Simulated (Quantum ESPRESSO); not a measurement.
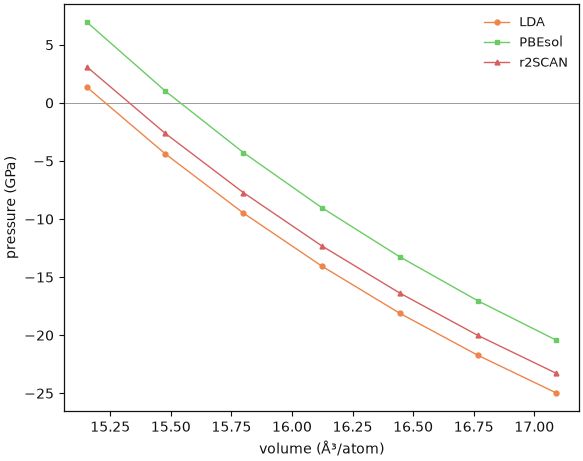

Calculation (Quantum ESPRESSO 7.5): plane-wave DFT, no spin polarisation; energies at scaled volumes of the given cell, shape and fractions fixed, counted from the fit's minimum, third-order Birch-Murnaghan fit. All runs: no spin polarisation.

```json
{"setting": "occupations", "value": "Fermi–Dirac"}
{"setting": "smearing width", "value": "0.05 eV"}
```

**Figure.** Pressure against volume, with one curve for each functional, for TaRu (space group Cmmm).

Settings that differ: LDA: density cutoff 6100 eV, wave cutoff 762 eV, k mesh 10×10×7, potentials GBRV-1.5-LDA; PBEsol: density cutoff 6100 eV, wave cutoff 762 eV, k mesh 10×10×7, potentials GBRV-1.5-PBEsol; r2SCAN: density cutoff 4080 eV, wave cutoff 1020 eV, k mesh 4×4×3, potentials SG15-PBE-1.2.

The fitted equilibrium volumes, smallest first, are LDA 15.231, r2SCAN 15.327, PBEsol 15.539 Å³/atom. The fitted bulk moduli, smallest first, are PBEsol 263.9, r2SCAN 270.8, LDA 277.5 GPa. For LDA, the pressure falls from 1.33 GPa at volume 15.15 Å³/atom to −24.96 GPa at 17.09 Å³/atom, and changes sign near 15.23 Å³/atom. For PBEsol, the pressure falls from 6.93 GPa at volume 15.15 Å³/atom to −20.42 GPa at 17.09 Å³/atom, and changes sign near 15.54 Å³/atom. For r2SCAN, the pressure falls from 3.08 GPa at volume 15.15 Å³/atom to −23.27 GPa at 17.09 Å³/atom, and changes sign near 15.33 Å³/atom.

Keep in mind: coarse k mesh (r2SCAN); potentials made for another functional (r2SCAN); the atomic fractions, and in a volume scan the shape, are frozen while scaling, which makes layered, chain and framework solids too stiff.

Wall times with 2 atoms in the input: PBEsol single point (7 runs), 24 to 33 s each; LDA single point (7 runs), 24 to 35 s each; r2SCAN single point (7 runs), 50 to 71 s each; PBEsol equation of state, 3.2 min; LDA equation of state, 3.3 min; r2SCAN equation of state, 7.1 min. They ran on 2 MPI ranks of Arm Neoverse V2. Launch command: `OMP_NUM_THREADS=1 mpirun -n 2 pw.x -nk 2 -in pw.in > pw.out`. This isn't a like-for-like benchmark. The hosts were shared, so the times are rough.
